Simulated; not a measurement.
# CaCl2: what the fields show

Input file:

```
crystal:
  lattice:
    - [6.40523845, 0.0, 0.0]
    - [0.0, 6.40523845, 0.0]
    - [0.0, 0.0, 4.18432545]
  atoms:
    - { symbol: Ca, position: [0.0, 0.0, 0.0] }
    - { symbol: Ca, position: [0.5, 0.5, 0.5] }
    - { symbol: Cl, position: [0.19679613, 0.80320387, 0.5] }
    - { symbol: Cl, position: [0.30320387, 0.30320387, 0.0] }
    - { symbol: Cl, position: [0.80320387, 0.19679613, 0.5] }
    - { symbol: Cl, position: [0.69679613, 0.69679613, 0.0] }
hamiltonian:
  xc: pbe
  pseudopotentials: { kind: paw }
kpoints:
  mp_grid: { grid: [3, 3, 5] }
scf:
  occupations: { method: fermi_dirac, width: 0.05 }
output:
  forces: true
  stress: true
  eigenvalues: true
  write_density: true
  write_potential: true
  elf: true
  volumetric_format: npy
relax:
  f_tol: 0.01
  max_steps: 40
  cell: { stress_tol: 0.05 }
```

Run with:

```sh
dft run input.yaml --threads 2 --pin off --max-ram 5632MiB --backend cpu --events-out ev --progress --plain --runs-dir out
```

Below, planes, directions and counts refer to the conventional cell (a = 6.45 Å, b = 6.45 Å, c = 4.20 Å, α = 90.00°, β = 90.00°, γ = 90.00°).

The fields are those of the run's last geometry, not of the input's.

Space group P4₂/mnm; a structure from a database of computed crystals, not necessarily the ambient phase.

Level of theory: Kohn-Sham DFT of a periodic cell, PBE, built-in PAW.

Core electrons are frozen (PAW), and the valence fields are smoothed inside the atomic spheres.

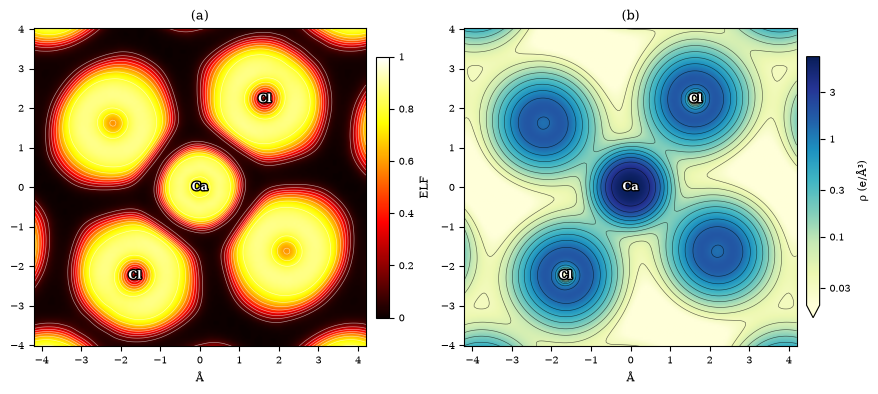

Figure 1. (a) electron localisation function; (b) valence electron density on the (111) plane of the conventional cell.

### Interpret the plot.

The section cuts through Ca and Cl sites.
Atoms just off the plane (Cl, 0.3 Å away) can leave unmarked features too.
Ca–Cl (2.77 Å): ρ at the midpoint is about 0.2 e/Å³; the ELF peaks at about 0.90 in the valence shell of Cl, 0.8 Å from its nucleus, and is about 0.20 at the midpoint (an ionic contact with no shared pair).
Between the atoms the lowest density in this plane is 0.007 e/Å³.
The features right at Ca lie inside the PAW spheres, where the map follows smoothed inner orbitals and isn't to be read closely.

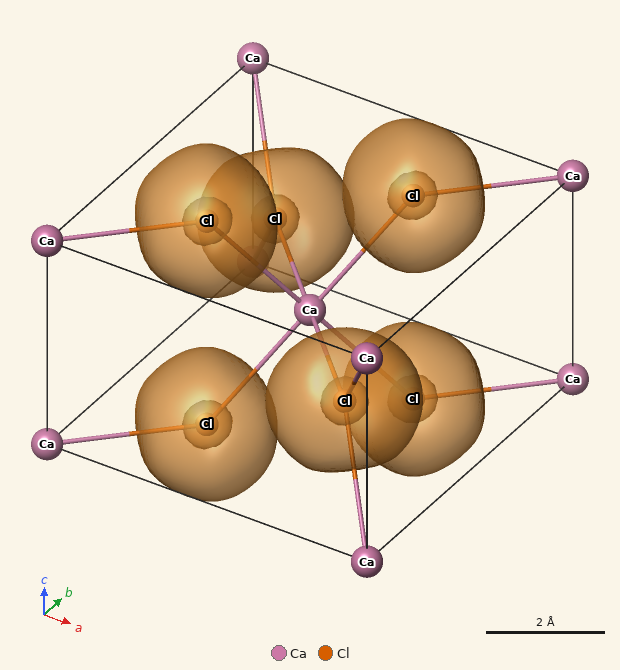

Figure 2. Isosurface of the ELF at 0.7 (orange), seen at an oblique angle. Only the valence region is drawn (cores and ρ < 0.01 e/Å³ removed). Sticks mark near contacts.

### Describe the localisation domains.

The surface consists of four regions wrapped around Cl (the valence shell of each), counted in one cell of 6 atoms. Regions shared between cells count once.


Ca–Cl (2.76 Å): the ELF peaks at about 0.90 in the valence shell of Cl, 0.8 Å from its nucleus, and is about 0.20 at the midpoint (a largely ionic contact).

### Metal or insulator at this level of theory?

It is gapped, with a Kohn–Sham gap of 5.3 eV on the k-point mesh (the band edges may lie off the mesh, which would make the gap smaller).

The PBE cell relaxation behind this (6 atoms in its input) took 6.7 s on 2 threads of Arm Neoverse V2, with a peak memory of 0.41 GiB. The host was shared with other jobs. The program was a development build.
